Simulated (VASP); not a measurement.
# MgGeP2 (I-42d) in VASP: notebook, part 2 of 3

VASP 6.6.1. Earlier steps stand in the parts before.

**3. Band structure, revPBE**

Input file INCAR:

```
PREC = Accurate
ENCUT = 520
EDIFF = 1E-6
ISMEAR = -1
SIGMA = 0.05
LREAL = F
LASPH = T
NELM = 80
ALGO = Fast
ISIF = 2
LWAVE = F
LCHARG = F
GGA = RE
NBANDS = 36
```

Input file KPOINTS:

```
Automatic mesh
0
Gamma
  5 5 5
```

Input file POSCAR:

```
MgGeP2
1.0
   -2.8796417686      2.8796417686      5.3120331278
    2.8796417686     -2.8796417686      5.3120331278
    2.8796417686      2.8796417686     -5.3120331278
Ge P Mg
2 4 2
Direct
    0.7500000000      0.2500000000      0.5000000000
    0.0000000000      0.0000000000      0.0000000000
    0.6554368600      0.1250000000      0.0304368600
    0.0945631400      0.6250000000      0.9695631400
    0.3750000000      0.3445631400      0.4695631400
    0.8750000000      0.9054368600      0.5304368600
    0.2500000000      0.7500000000      0.5000000000
    0.5000000000      0.5000000000      0.0000000000
```

Input file KPOINTS_OPT:

```
path GXYSGZS1NPY1Z,XP
15
line-mode
reciprocal
 0.0000000000  0.0000000000  0.0000000000  G
 0.0000000000  0.0000000000  0.5000000000  X

 0.0000000000  0.0000000000  0.5000000000  X
-0.1469350426  0.1469350426  0.5000000000  Y

-0.1469350426  0.1469350426  0.5000000000  Y
-0.3234675213  0.3234675213  0.3234675213  S

-0.3234675213  0.3234675213  0.3234675213  S
 0.0000000000  0.0000000000  0.0000000000  G

 0.0000000000  0.0000000000  0.0000000000  G
 0.5000000000  0.5000000000 -0.5000000000  Z

 0.5000000000  0.5000000000 -0.5000000000  Z
 0.3234675213  0.6765324787 -0.3234675213  S1

 0.3234675213  0.6765324787 -0.3234675213  S1
 0.0000000000  0.5000000000  0.0000000000  N

 0.0000000000  0.5000000000  0.0000000000  N
 0.2500000000  0.2500000000  0.2500000000  P

 0.2500000000  0.2500000000  0.2500000000  P
 0.5000000000  0.5000000000 -0.1469350426  Y1

 0.5000000000  0.5000000000 -0.1469350426  Y1
 0.5000000000  0.5000000000 -0.5000000000  Z

 0.0000000000  0.0000000000  0.5000000000  X
 0.2500000000  0.2500000000  0.2500000000  P
```

Potentials or basis: VASP PAW PBE potentials, release 64 (Ge_d, P, Mg).

On the command line:

```sh
$ cat potpaw_PBE.64/Ge_d/POTCAR potpaw_PBE.64/P/POTCAR potpaw_PBE.64/Mg/POTCAR > POTCAR
$ mpirun -np 1 vasp_std > vasp.out
```

OUTCAR:

```text
PREC = Accurate
   ENCUT = 520
   EDIFF = 1E-6
   ISMEAR = -1
   LREAL = F
   LASPH = T
   NELM = 80
   ISIF = 2
   GGA = RE

 ion  position               nearest neighbor table
   1  0.750  0.250  0.500-   3 2.33   5 2.33   4 2.33   6 2.33
   2  0.000  0.000  0.000-   4 2.33   6 2.33   5 2.33   3 2.33
   3  0.655  0.125  0.030-   1 2.33   2 2.33   8 2.54   7 2.54
   4  0.095  0.625  0.970-   2 2.33   1 2.33   7 2.54   8 2.54
   5  0.375  0.345  0.470-   1 2.33   2 2.33   8 2.54   7 2.54
   6  0.875  0.905  0.530-   2 2.33   1 2.33   7 2.54   8 2.54
[... 911 lines left out ...]
  Total        3.2437477      3.2437477      2.9986021      0.0000000     -0.0000000      0.0000000
  in kB       29.4957849     29.4957849     27.2666464      0.0000000     -0.0000000      0.0000000
  external PRESSURE =      28.7527387 kB  Pullay stress =       0.0000000 kB

 VOLUME and BASIS-vectors are now :
 -----------------------------------------------------------------------------
  energy-cutoff  :      520.00
  volume of cell :      176.20
      direct lattice vectors                 reciprocal lattice vectors
    -2.879641769  2.879641769  5.312033128     0.000000000  0.173632709  0.094125919
     2.879641769 -2.879641769  5.312033128     0.173632709  0.000000000  0.094125919
     2.879641769  2.879641769 -5.312033128     0.173632709  0.173632709  0.000000000

 POSITION                                       TOTAL-FORCE (eV/Angst)
 -----------------------------------------------------------------------------------
     -0.00000      2.87964      2.65602        -0.000000     -0.000000      0.000000
      0.00000      0.00000      0.00000        -0.000000     -0.000000     -0.000000
     -1.43982      1.61512      3.98402        -0.000000     -0.154408     -0.000000
      4.31946      1.26453     -1.32801        -0.000000      0.154408      0.000000
      1.26453      1.43982      1.32801         0.154408     -0.000000      0.000000
      1.61512      1.43982      6.64004        -0.154408     -0.000000     -0.000000
      2.87964     -0.00000      2.65602        -0.000000     -0.000000      0.000000
      0.00000      0.00000      5.31203        -0.000000     -0.000000      0.000000
 -----------------------------------------------------------------------------------
    total drift:                                0.000009      0.000009      0.000004

  FREE ENERGIE OF THE ION-ELECTRON SYSTEM (eV)
  ---------------------------------------------------
  free  energy   TOTEN  =       -34.1299589711 eV

  energy  without entropy=      -34.1299589599  energy(sigma->0) =      -34.12995897
```

It took 11 min on 1 thread of Intel Xeon 6975P-C (Granite Rapids), shared host; peak memory 0.45 GiB.

What came out:

| Quantity | Value |
| --- | --- |
| Free energy | -34.1300 eV |
| Pressure | 2.9 GPa |
| Largest force | 0.154 eV/Å |
| Band gap on the k mesh | 1.55 eV, direct |
| Band gap along the path | 1.55 eV, direct |

Forces on the atoms (eV/Å):
```
Ge   0.000  0.000  0.000
Ge   0.000  0.000  0.000
P    0.000 -0.154  0.000
P    0.000  0.154  0.000
P    0.154  0.000  0.000
P   -0.154  0.000  0.000
Mg   0.000  0.000  0.000
Mg   0.000  0.000  0.000
```

Stress tensor (GPa, compression positive):
```
2.95 0.00 0.00
0.00 2.95 0.00
0.00 0.00 2.73
```

Levels at the corners of the path, in eV from the valence-band top:
```csv
point,band 23,band 24,band 25,band 26,band 27,band 28,band 29,band 30
Γ,-1.82,-0.21,-0.21,0.00,1.55,1.89,2.24,3.69
X,-0.92,-0.92,-0.48,-0.48,1.76,1.76,3.50,3.50
X,-0.92,-0.92,-0.48,-0.48,1.76,1.76,3.50,3.50
Y,-1.03,-1.03,-0.64,-0.64,2.07,2.07,3.65,3.65
Y,-1.03,-1.03,-0.64,-0.64,2.07,2.07,3.65,3.65
S,-1.68,-1.36,-0.86,-0.38,1.78,2.70,2.76,3.45
S,-1.68,-1.36,-0.86,-0.38,1.78,2.70,2.76,3.45
Γ,-1.82,-0.21,-0.21,0.00,1.55,1.89,2.24,3.69
Γ,-1.82,-0.21,-0.21,0.00,1.55,1.89,2.24,3.69
Z,-1.81,-1.81,-0.77,-0.77,1.61,1.61,1.99,1.99
Z,-1.81,-1.81,-0.77,-0.77,1.61,1.61,1.99,1.99
S1,-1.68,-1.36,-0.86,-0.38,1.78,2.70,2.76,3.45
S1,-1.68,-1.36,-0.86,-0.38,1.78,2.70,2.76,3.45
N,-1.51,-1.15,-0.93,-0.60,2.59,2.61,3.36,4.16
N,-1.51,-1.15,-0.93,-0.60,2.59,2.61,3.36,4.16
P,-0.83,-0.83,-0.81,-0.81,2.09,2.09,3.32,3.32
P,-0.83,-0.83,-0.81,-0.81,2.09,2.09,3.32,3.32
Y1,-1.03,-1.03,-0.64,-0.64,2.07,2.07,3.65,3.65
Y1,-1.03,-1.03,-0.64,-0.64,2.07,2.07,3.65,3.65
Z,-1.81,-1.81,-0.77,-0.77,1.61,1.61,1.99,1.99
X,-0.92,-0.92,-0.48,-0.48,1.76,1.76,3.50,3.50
P,-0.83,-0.83,-0.81,-0.81,2.09,2.09,3.32,3.32
```

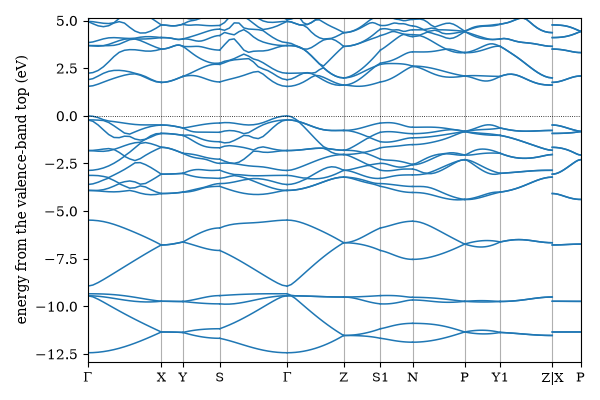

Bands along the path. Deeper bands lie below the picture.

Caveat: the PAW data sets were made with another functional, which shifts forces and pressure a little. revPBE gaps usually lie below the measured ones, often by a third to a half.

(Continued in part 3 of 3.)
